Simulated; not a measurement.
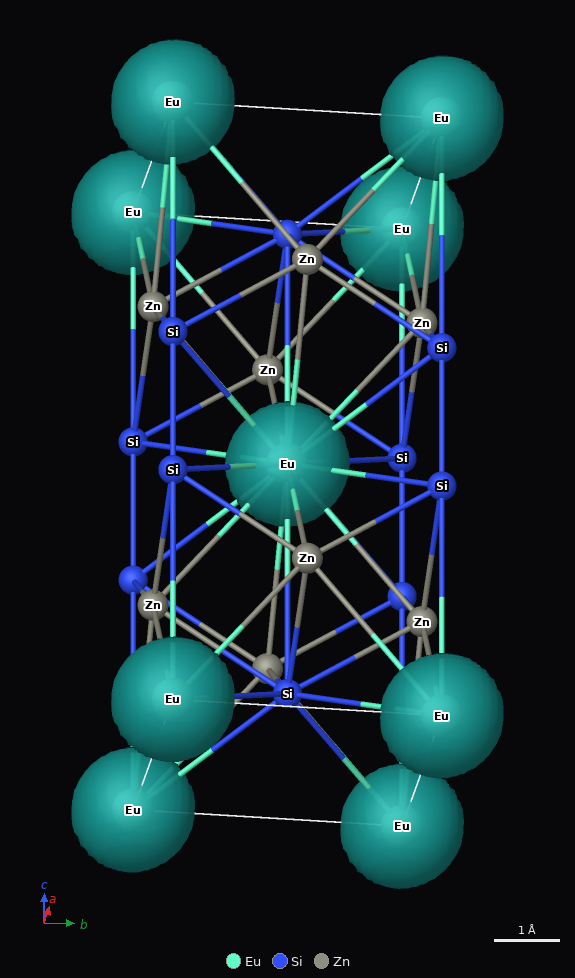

The picture shows: EuZn2Si2. Isosurfaces of the spin density (up minus down) at +0.15 (teal) and −0.15 e/Å³ (pink), seen at an oblique angle. Sticks mark near contacts.

Space group I4/mmm; a cell that goes back to a database of computed crystals (as listed there, or changed since), not necessarily the ambient phase; no Hubbard U on the f states and no spin–orbit coupling; spin-polarised.

Theory: DFT PBE, scalar-relativistic, plane waves, PAW.

```
Eu Si Zn
1.0
     4.24284    0.00000    0.00000
     0.00000    4.24284    0.00000
     0.00000    0.00000   10.22458
Eu Si Zn
2 4 4
Direct
  0.00000 0.00000 0.00000
  0.50000 0.50000 0.50000
  0.00000 0.00000 0.61564
  0.50000 0.50000 0.11564
  0.00000 0.00000 0.38436
  0.50000 0.50000 0.88436
  0.50000 0.00000 0.25000
  0.00000 0.50000 0.75000
  0.00000 0.50000 0.25000
  0.50000 0.00000 0.75000
```

Q: Where is the spin, and how is it ordered?

A: The largest spin moments sit on Eu: +6.7 μB (×2) in one cell of 10 atoms: parallel main moments, as the calculation's own cell holds one site of this kind. The cell of the calculation (5 atoms) carries 6.9 μB of net spin moment. Only one sign reaches the isovalue.

Timing: the PBE cell relaxation behind this (5 atoms in its input) took 26 s of wall time on 8 threads of Arm Neoverse V2, with a peak memory of 0.9 GiB. Command: `dft run input.yaml --threads 8 --pin off --max-ram 14336MiB --backend cpu --events-out ev --progress --plain --runs-dir out`. The host was shared with other jobs. The program was a development build.
